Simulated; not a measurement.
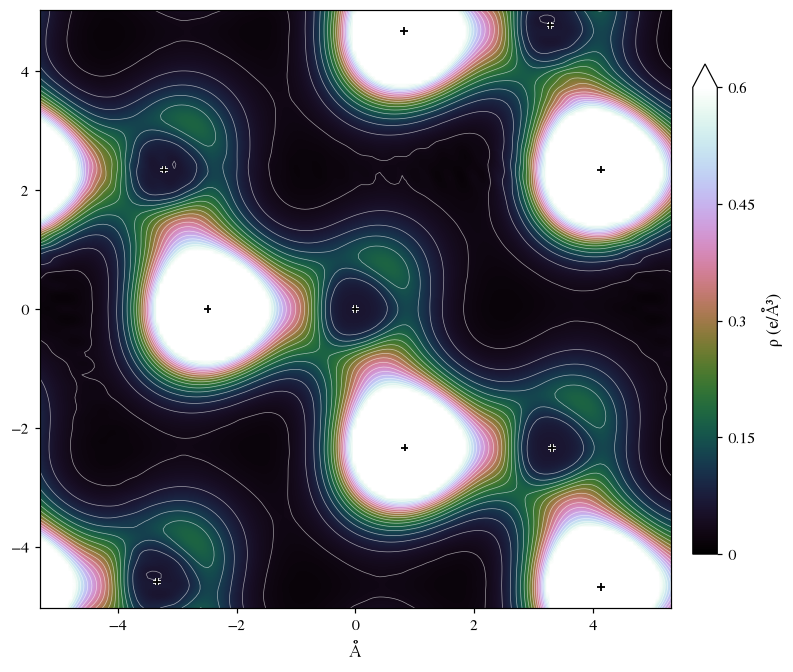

The valence electron density on a plane through atoms (crosses mark nuclei in the plane).

The calculation used an electronic-structure code, DFT PBE, scalar-relativistic, plane waves, PAW.

Candidates:
A. MgGa8N8 (cell charge +2, with a compensating background) (cell with a defect), a = 6.43 Å, b = 6.43 Å, c = 6.43 Å, α = 60.00°, β = 60.00°, γ = 60.00°. 
B. Al16As15Se (cell charge +1, with a compensating background) (cell with a defect), a = 9.92 Å, b = 9.92 Å, c = 9.92 Å, α = 109.47°, β = 109.47°, γ = 109.47°. 

Q: Which system is this?

A: Candidate B: Al16As15Se on the (100) plane of the calculation cell, which holds Al, Se and As. Al–As (2.47 Å): ρ is about 0.47 e/Å³ halfway. Al–Se (2.57 Å): the density is about 0.41 e/Å³ at the midpoint.

Of two timed runs behind this (PBE relaxation; inputs of 17 to 32 atoms), the shorter took 50 s of wall time and the longer 76 s, on 4 threads of Arm Neoverse V2. The hosts were shared with other jobs. The program was a development build.
